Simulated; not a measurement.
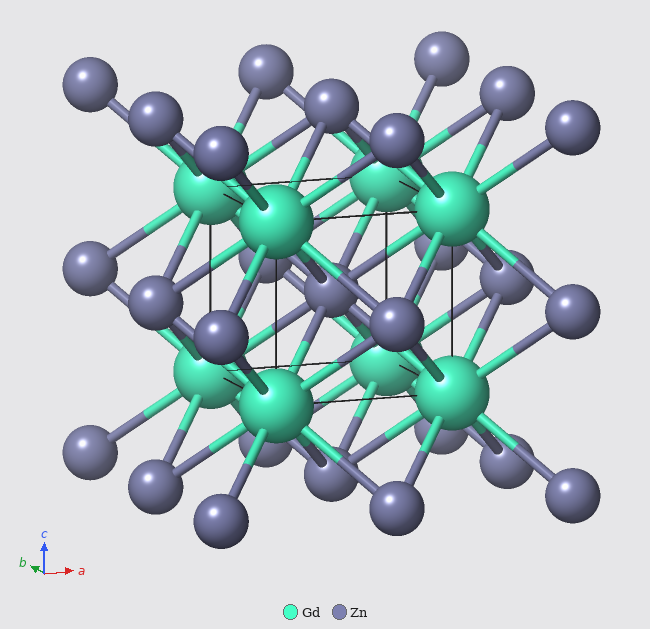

This ball-and-stick model is shown slightly off an axis. The wireframe shows the conventional unit cell. The first bonded neighbours in the surrounding cells are also shown. Cell: a = 3.65 Å, b = 3.65 Å, c = 3.65 Å, α = 90.00°, β = 90.00°, γ = 90.00°.

Note that this is a structure as deposited in the Crystallography Open Database, scaled to 102.5 % of the listed volume, and that it hasn't been relaxed. It went into a calculation with the program.

Question: What can be read from this drawing?

Answer: The formula is GdZn. Space group Pm-3m (No. 221), lattice primitive cubic. Type of structure: caesium chloride (CsCl, B2) type. Counting shared atoms by their share gives 1 Gd, 1 Zn, or 2 atoms. Gd is linked to eight Zn in a cubic arrangement at about 3.2 Å. Around each Zn lie eight Gd in a cubic arrangement at about 3.2 Å. The bonds build a three-dimensional framework.

Run with DFT, PAW plane waves, PBE and these settings: plane-wave cutoff 420 eV, k-points about 0.25 Å⁻¹ apart, Fermi-Dirac smearing of 0.1 eV, collinear spins.

Question: Which atoms carry magnetic moments in this run, and how do they order?

Answer: The state reached is ferromagnetic. Sizes: Gd 7.1 μB; net moment 14.8 μB in the run's cell of 4 atoms.

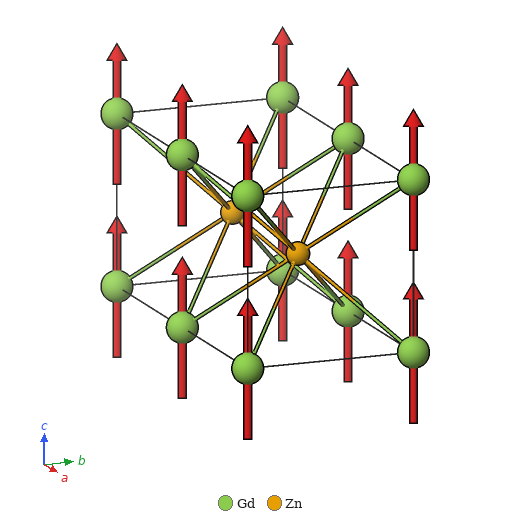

Site moments above 0.25 μB as arrows, small induced ones on non-metal atoms left out (red along the largest or up, blue against, purple across). The run's cell of 4 atoms is drawn, so axes and origin can differ from the first picture.

Question: What is the band gap, if any?

Answer: No gap: in this calculation bands cross the Fermi level.

Question: How are the electrons shared out in a Bader analysis?

Answer: Gd +1.08 e; Zn -1.08 e.

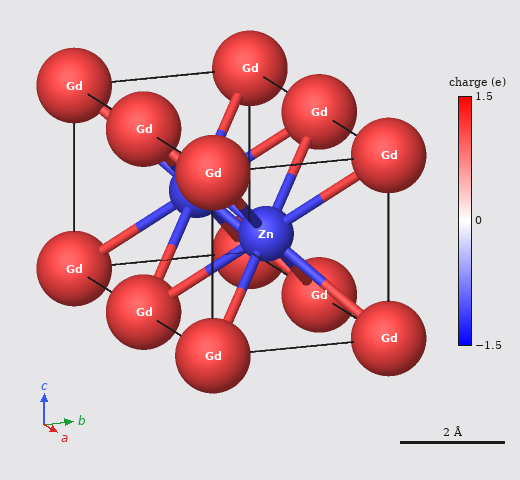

The atoms coloured by those charges. The run's cell of 4 atoms is drawn, so axes and origin can differ from the first picture.

Question: Does the calculation find this structure at rest?

Answer: No. All forces vanish to within 0.01 eV/Å. The pressure is -1.6 GPa, so the cell would contract.

Cost: the run behind this (4 atoms in its input) took 64 s (wall time) on one thread (processor not recorded). The program was a development build.
